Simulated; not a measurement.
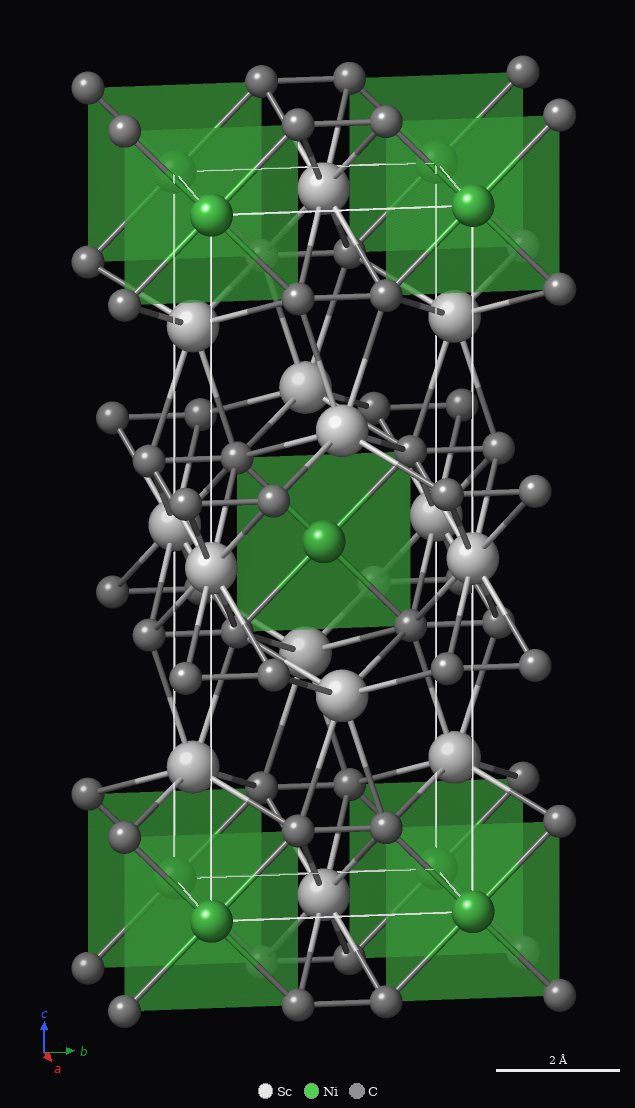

Polyhedral drawing of the structure, looking slightly off an axis. One conventional unit cell is framed, with atoms on its boundary repeated. Some atoms of the next cells are drawn as well.

In words:

- The solid is Sc3NiC4.
- Space group Immm (No. 71), lattice body-centred orthorhombic.
- It has 16 atoms to the cell (6 Sc, 2 Ni, 8 C).
- The polyhedra are NiC4 squares; they share no atoms with one another.
- The Ni atoms are each bonded to four C in a square planar arrangement at about 2.0 Å. Around each C lie five Sc, one C and one Ni (about 2.4 Å to Sc, 1.5 Å to C, 2.0 Å to Ni). Sc takes two kinds of site: 4j with six C at about 2.3 Å; 2c with eight C at about 2.4 Å.
- The bonds build a three-dimensional framework.

Provenance: a structure listed in the Materials Project. The geometry comes from a coarse first relaxation with the program, DFT PBEsol, scalar-relativistic, plane waves, PAW.

The PBEsol cell relaxation behind this (8 atoms in its input) took 53 s on one thread of Arm Neoverse V1, with a peak memory of 0.43 GiB. The host was shared, so the time is rough. The program was a development build.
